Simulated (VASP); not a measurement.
# Electronic-structure run, with input and output: MgO (part 2 of 2)

The same run, continued: MgO (P6₃mc, 4 atoms in the cell); Kohn-Sham DFT of a periodic cell, r2SCAN, VASP PAW PBE potentials, recommended, no spin polarisation (VASP 6.6.1); cutoff 520 eV, 9×9×6 k-mesh, Gaussian smearing of 0.03 eV. The structure derives from a Materials Project entry.

Geometry of the input (Å; fractional positions):
```
3.2993  -0.0000  -0.0000
-1.6497  2.8573  0.0000
0.0000  0.0000  5.0123
Mg 0.3333  0.6667  0.0036
Mg 0.6667  0.3333  0.5036
O  0.3333  0.6667  0.4010
O  0.6667  0.3333  0.9010
```

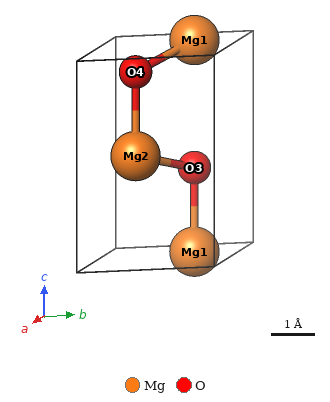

The structure (ball-and-stick view of the cell of the calculation, seen slightly off an axis; atoms are numbered from 1 in the order of the input).

### Parts of OUTCAR, continued
```
 Subroutine INISYM returns: Found 12 space group operations
 (whereof  6 operations are pure point group operations),
 and found     1 'primitive' translations

----------------------------------------------------------------------------------------

                                     Primitive cell

  volume of cell :      47.2520

  direct lattice vectors                    reciprocal lattice vectors
     3.299349252  0.000000000  0.000000000     0.303090071  0.174989134  0.000000000
    -1.649674621  2.857320265  0.000000000     0.000000000  0.349978269  0.000000000
     0.000000000  0.000000000  5.012256082     0.000000000  0.000000000  0.199510955

  length of vectors
     3.299349252  3.299349247  5.012256082     0.349978268  0.349978269  0.199510955

  position of ions in fractional coordinates (direct lattice)
     0.333333330  0.666666670  0.003594998
     0.666666670  0.333333330  0.503594998
     0.333333330  0.666666670  0.401005002
     0.666666670  0.333333330  0.901005002

  ion indices of the primitive-cell ions
   primitive index   ion index
                 1           1
                 2           2
                 3           3
                 4           4

----------------------------------------------------------------------------------------

 KPOINTS: Automatic mesh

Automatic generation of k-mesh.
 Grid dimensions read from file:
 generate k-points for:    9    9    6

 Generating k-lattice:

  Cartesian coordinates                     Fractional coordinates (reciprocal lattice)
     0.033676675  0.019443237  0.000000000     0.111111111  0.000000000  0.000000000
     0.000000000  0.038886474  0.000000000     0.000000000  0.111111111  0.000000000
     0.000000000  0.000000000  0.033251826     0.000000000  0.000000000  0.166666667

  Length of vectors
     0.038886474  0.038886474  0.033251826

  Shift w.r.t. Gamma in fractional coordinates (k-lattice)
     0.000000000  0.000000000  0.000000000

 Subroutine IBZKPT returns following result:
 ===========================================

 Found     48 irreducible k-points:

 Following reciprocal coordinates:
            Coordinates               Weight
  0.000000  0.000000  0.000000      1.000000
  0.111111 -0.000000  0.000000      6.000000
  0.222222 -0.000000  0.000000      6.000000
  0.333333  0.000000  0.000000      6.000000
  0.444444 -0.000000  0.000000      6.000000
  0.111111  0.111111  0.000000      6.000000
  0.222222  0.111111  0.000000     12.000000
  0.333333  0.111111  0.000000     12.000000
  0.444444  0.111111  0.000000      6.000000
  0.222222  0.222222  0.000000      6.000000
  0.333333  0.222222  0.000000     12.000000
  0.333333  0.333333  0.000000      2.000000
  0.000000  0.000000  0.166667      2.000000
  0.111111 -0.000000  0.166667     12.000000
  0.222222 -0.000000  0.166667     12.000000
  0.333333  0.000000  0.166667     12.000000
  0.444444 -0.000000  0.166667     12.000000
  0.111111  0.111111  0.166667     12.000000
  0.222222  0.111111  0.166667     24.000000
  0.333333  0.111111  0.166667     24.000000
  0.444444  0.111111  0.166667     12.000000
  0.222222  0.222222  0.166667     12.000000
  0.333333  0.222222  0.166667     24.000000
  0.333333  0.333333  0.166667      4.000000
 [... further k-points ...]
   k-points           NKPTS =     48   k-points in BZ     NKDIM =     48   number of bands    NBANDS=     16
   number of dos      NEDOS =    301   number of ions     NIONS =      4
   total plane-waves  NPLWV =  31360
   dimension x,y,z NGX =    28 NGY =   28 NGZ =   40
   dimension x,y,z NGXF=    56 NGYF=   56 NGZF=   80
   ions per type =               2   2
   NGX,Y,Z   is equivalent  to a cutoff of  14.11, 14.11, 13.27 a.u.
   NGXF,Y,Z  is equivalent  to a cutoff of  28.22, 28.22, 26.53 a.u.
 SYSTEM =  unknown system
   PREC   = accura    normal or accurate (medium, high low for compatibility)
   ISTART =      0    job   : 0-new  1-cont  2-samecut
   ICHARG =      2    charge: 1-file 2-atom 10-const
   ISPIN  =      1    spin polarized calculation?
   LNONCOLLINEAR =      F non collinear calculations
   LSORBIT =      F    spin-orbit coupling
   LASPH  =      T    aspherical Exc in radial PAW
   ENCUT  =  520.0 eV  38.22 Ry    6.18 a.u.   6.13  6.13  9.32*2*pi/ulx,y,z
   NELM   =     80;   NELMIN=  2; NELMDL= -5     # of ELM steps
   EDIFF  = 0.1E-06   stopping-criterion for ELM
   LREAL  =      F    real-space projection
   EDIFFG = 0.1E-05   stopping-criterion for IOM
   NSW    =      0    number of steps for IOM
   IBRION =     -1    ionic relax: 0-MD 1-quasi-New 2-CG
   NFREE  =      0    steps in history (QN), initial steepest desc. (CG)
   ISIF   =      2    stress and relaxation
   ISYM   =      2    0-nonsym 1-usesym 2-fastsym
   POTIM  = 0.5000    time-step for ionic-motion
   TEBEG  =    0.0;   TEEND  =   0.0 temperature during run
   PSTRESS=    0.0 pullay stress
   NELECT =      16.0000    total number of electrons
   NUPDOWN=      -1.0000    fix difference up-down
   EMIN   =  10.00;   EMAX   =-10.00  energy-range for DOS
   EFERMI =   0.00;   METHOD = LEGACY
   ISMEAR =     0;   SIGMA  =   0.03  broadening in eV -4-tet -1-fermi 0-gaus
   EFERMI_NEDOS =   21; number of points for ismear=-14 and -15
   IALGO  =     38    algorithm
   IMIX   =      4    mixing-type and parameters
     AMIX     =   0.40;   BMIX     =  1.00
     AMIX_MAG =   1.60;   BMIX_MAG =  1.00
  volume/ion in A,a.u.               =      11.81        79.72
  Fermi-wavevector in a.u.,A,eV,Ry     =   1.141059  2.156288 17.714990  1.302015
  Thomas-Fermi vector in A             =   2.277760
   LORBIT       =      0    0 simple, 1 ext, 2 COOP (PROOUT), +10 PAW based schemes
   METAGGA = R2SCAN    functional components
   LHFCALC =     F    Hartree Fock is set to
   AEXX    =    0.0000 exact exchange contribution
   IVDW    =     0    specifies the selected vdW correction
   LEPSILON=     F    determine dielectric tensor
   LRPA    =     F    only Hartree local field effects (RPA)
 non-spin polarized calculation
 Gauss-broadening in eV      SIGMA  =   0.03
  energy-cutoff  :      520.00
  volume of cell :       47.25
 maximum number of plane-waves:      1288
 NGX is ok and might be reduce to    28
   NGX = 13   NGY = 13   NGZ = 19

 number of electron      15.9999996 magnetization

 Free energy of the ion-electron system (eV)
  ---------------------------------------------------
  ext. energy  EPLUGINS =         0.00000000
  ---------------------------------------------------
  free energy    TOTEN  =       -31.85443791 eV

  energy without entropy =      -31.85443791  energy(sigma->0) =      -31.85443791

 E-fermi :   0.8335     XC(G=0): -10.1941     alpha+bet :-10.4067

 val. band max:        0.6965939223   @ k =   0.0000   0.0000   0.0000
 cond. band min:       4.8566977488   @ k =   0.0000   0.0000   0.0000
 fundamental gap:      4.1601038265
 Fermi energy:         0.8335364382

 k-point     1 :       0.0000    0.0000    0.0000
  band No.  band energies     occupation
      1     -16.4824      2.00000
      2     -15.7122      2.00000
      3      -2.5620      2.00000
      4      -0.0484      2.00000
      5      -0.0484      2.00000
      6       0.2788      2.00000
      7       0.2788      2.00000
      8       0.6966      2.00000
      9       4.8567      0.00000
     10      10.0923      0.00000
     11      11.8675      0.00000
     12      15.8171      0.00000
     13      15.8171      0.00000
     14      17.7890      0.00000
     15      18.3158      0.00000
     16      18.3158      0.00000

 k-point     2 :       0.1111   -0.0000    0.0000
  band No.  band energies     occupation
      1     -16.4229      2.00000
      2     -15.6918      2.00000
      3      -2.4421      2.00000
      4      -0.3451      2.00000
      5      -0.1305      2.00000
      6      -0.0704      2.00000
      7       0.2856      2.00000
      8       0.6543      2.00000
      9       5.4162      0.00000
     10      10.4361      0.00000
     11      11.7473      0.00000
     12      14.4213      0.00000
     13      16.0356      0.00000
     14      17.3421      0.00000
     15      17.9704      0.00000
     16      18.2029      0.00000

 k-point     3 :       0.2222   -0.0000    0.0000
  band No.  band energies     occupation
      1     -16.2626      2.00000
      2     -15.6460      2.00000
      3      -2.1054      2.00000
      4      -1.1257      2.00000
      5      -0.6300      2.00000
      6      -0.3036      2.00000
      7       0.2718      2.00000
      8       0.5154      2.00000
      9       6.6323      0.00000
     10      10.8388      0.00000
     11      11.6491      0.00000
     12      12.9779      0.00000
     13      15.4845      0.00000
     14      16.4388      0.00000
     15      16.8921      0.00000
     16      17.2222      0.00000

 k-point     4 :       0.3333    0.0000    0.0000
  band No.  band energies     occupation
      1     -16.0559      2.00000
      2     -15.6115      2.00000
      3      -1.8958      2.00000
      4      -1.6057      2.00000
      5      -1.1273      2.00000
      6      -0.4709      2.00000
      7       0.2332      2.00000
      8       0.2652      2.00000
      9       7.9407      0.00000
     10      10.3245      0.00000
     11      11.2355      0.00000
     12      13.0269      0.00000
     13      14.2196      0.00000
     14      16.0478      0.00000
     15      16.2540      0.00000
     16      17.4453      0.00000

 k-point     5 :       0.4444   -0.0000    0.0000
  band No.  band energies     occupation
      1     -15.8884      2.00000
      2     -15.6177      2.00000
      3      -2.3165      2.00000
      4      -1.4474      2.00000
      5      -1.1252      2.00000
      6      -0.5702      2.00000
      7      -0.0406      2.00000
      8       0.2016      2.00000
      9       8.9765      0.00000
     10       9.7057      0.00000
     11      10.8270      0.00000
     12      12.5412      0.00000
     13      14.4965      0.00000
     14      15.6784      0.00000
     15      15.9983      0.00000
     16      17.7921      0.00000

 [... the levels of 18 k-points are left out ...]

 k-point    24 :       0.3333    0.3333    0.1667
  band No.  band energies     occupation
      1     -15.6946      2.00000
      2     -15.6946      2.00000
      3      -1.9674      2.00000
      4      -1.4640      2.00000
      5      -1.4640      2.00000
      6      -0.7274      2.00000
      7      -0.2062      2.00000
      8      -0.2062      2.00000
      9       9.7812      0.00000
     10       9.8133      0.00000
     11      11.7196      0.00000
     12      11.7196      0.00000
     13      14.8154      0.00000
     14      14.8154      0.00000
     15      15.1227      0.00000
     16      19.1804      0.00000

 [... further k-points ...]

------------------------ aborting loop because EDIFF is reached ----------------------------------------

  FORCE on cell =-STRESS in cart. coord.  units (eV):
  Direction    XX          YY          ZZ          XY          YZ          ZX
  --------------------------------------------------------------------------------------
  -------------------------------------------------------------------------------------
  Total       -0.3270580     -0.3270580     -0.2510241     -0.0000000     -0.0000000      0.0000000
  in kB      -11.0895747    -11.0895747     -8.5114896     -0.0000000     -0.0000000      0.0000000
  external PRESSURE =     -10.2302130 kB  Pullay stress =       0.0000000 kB

 VOLUME and BASIS-vectors are now :
 -----------------------------------------------------------------------------
  energy-cutoff  :      520.00
  volume of cell :       47.25
      direct lattice vectors                 reciprocal lattice vectors
     3.299349252  0.000000000  0.000000000     0.303090071  0.174989134  0.000000000
    -1.649674621  2.857320265  0.000000000     0.000000000  0.349978269  0.000000000
     0.000000000  0.000000000  5.012256082     0.000000000  0.000000000  0.199510955

 POSITION                                       TOTAL-FORCE (eV/Angst)
 -----------------------------------------------------------------------------------
     -0.00000      1.90488      0.01802        -0.000000      0.000000      0.018688
      1.64967      0.95244      2.52415         0.000000     -0.000000      0.018688
     -0.00000      1.90488      2.00994         0.000000      0.000000     -0.018688
      1.64967      0.95244      4.51607        -0.000000      0.000000     -0.018688
 -----------------------------------------------------------------------------------
    total drift:                               -0.000017      0.000010     -0.015918

  FREE ENERGIE OF THE ION-ELECTRON SYSTEM (eV)
  ---------------------------------------------------
  free  energy   TOTEN  =       -31.8544379093 eV

  energy  without entropy=      -31.8544379093  energy(sigma->0) =      -31.85443791
```

### CONTCAR
```
MgO
   1.00000000000000
     3.2993492521999999    0.0000000000000000    0.0000000000000000
    -1.6496746212000000    2.8573202647999998    0.0000000000000000
     0.0000000000000000    0.0000000000000000    5.0122560816000004
  Mg              O
     2     2
Direct
     0.3333333300000021    0.6666666699999979    0.0035949979587855
     0.6666666699999979    0.3333333300000021    0.5035949979587855
     0.3333333300000021    0.6666666699999979    0.4010050020412166
     0.6666666699999979    0.3333333300000021    0.9010050020412166

  0.00000000E+00  0.00000000E+00  0.00000000E+00
  0.00000000E+00  0.00000000E+00  0.00000000E+00
  0.00000000E+00  0.00000000E+00  0.00000000E+00
  0.00000000E+00  0.00000000E+00  0.00000000E+00
```

### Key numbers

```tsv
quantity	value
outcome	converged
space group (tolerance 0.01 Å)	P6₃mc (186)
electrons treated	16
free energy	−31.8544 eV
Fermi energy of the self-consistent step	0.834 eV
gap on the k-point mesh	4.16 eV
gap on the band path	4.16 eV
pressure	−1.02 GPa
largest force (length of the vector)	0.019 eV/Å
wall time	8 min
peak memory	0.19 GiB
```

Hardware: one MPI rank of Intel Xeon Platinum 8375C (Ice Lake). The host was shared with other jobs.
